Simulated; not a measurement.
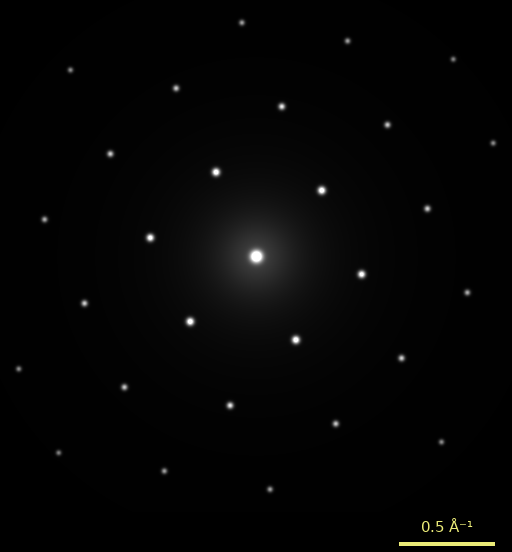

The pattern is a kinematic simulation for 300 kV electrons (no multiple scattering; isotropic B = 0.5 Å²).

Phase: Ni, space group Fm-3m (No. 225), a = 3.536 Å. Structure: the input geometry of an electronic-structure calculation (not necessarily at equilibrium).

```
atom  site  symmetry       x       y       z
  Ni    4a      m-3m  0.0000  0.0000  0.0000
```

**Which low-index zone axis gives this pattern?**

The spots form a centred rectangular net with both shortest vectors at d = 2.04 Å, 70.5° apart. They index as -1 1 -1 and -1 1 1, so the zone axis is [110] (or an equivalent direction of <110>).

**Which reflections of this zone are missing, and why?**

The lattice centring (F) removes all reflections that break h + k = 2n, h + l = 2n.

Run time: the run behind this (2 atoms in its input) took 8.6 s on 2 threads of Arm Neoverse V2. The host was shared, and the program was a development build.
